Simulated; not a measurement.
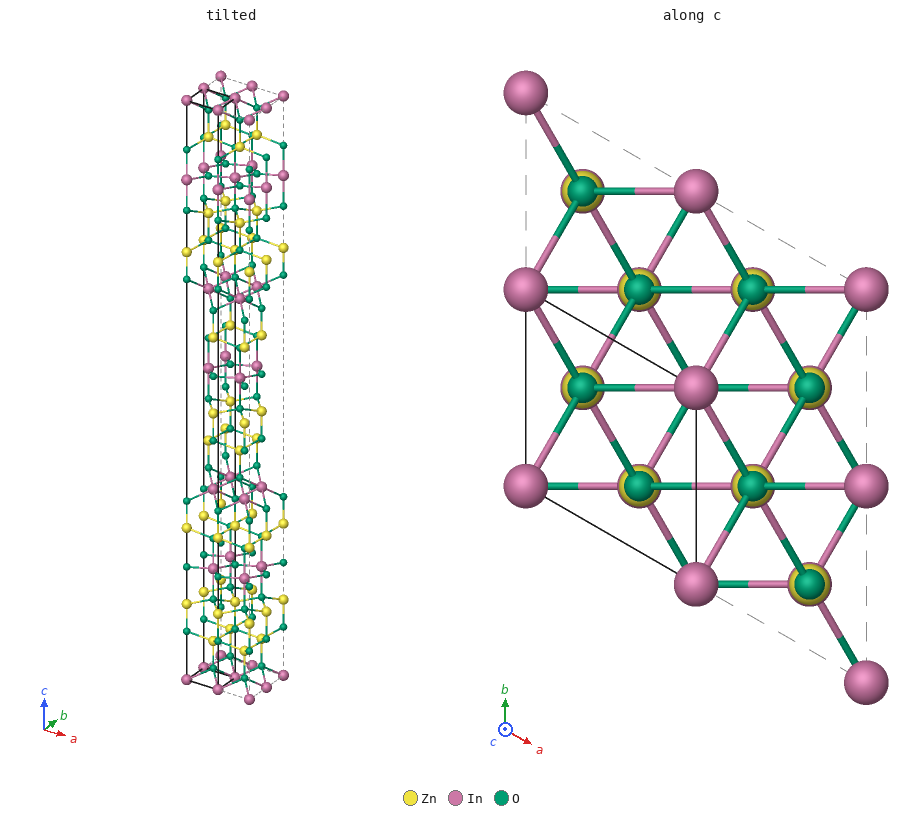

We look at a ball-and-stick model of the crystal slightly off an axis and along the c axis. One conventional unit cell is drawn solid; the view covers 2×2×1 cells. Cell: a = 3.409 Å, b = 3.409 Å, c = 41.713 Å, α = 90.00°, β = 90.00°, γ = 120.00°.

State composition, symmetry and coordination.

The material is Zn3In2O6. Space group R3m (No. 160), lattice rhombohedral (trigonal R). Content of the cell: 9 Zn, 6 In, 18 O (Z = 3). About every Zn there are four O in a distorted tetrahedral arrangement at about 1.9 to 2.1 Å. In takes two kinds of site: 3a with six O in a distorted octahedral arrangement at about 2.2 Å; 3a with five O in a distorted trigonal bipyramidal arrangement at about 2.0 to 2.2 Å. Within bonding distance, the neighbour counts come to O 3 to 4 (mean 3.8). The bonds build a three-dimensional framework.

Starting structure: a structure listed in the Materials Project. The picture shows the end point of a geometry optimisation with the program, DFT, r2SCAN, plane waves, PAW.

Timing: the r2SCAN relaxation behind this (11 atoms in its input) took 29 s of wall time on one NVIDIA H100 GPU, with 2 threads of AMD EPYC 7R13 (Zen 3). The host was shared with other jobs. The program was a development build.
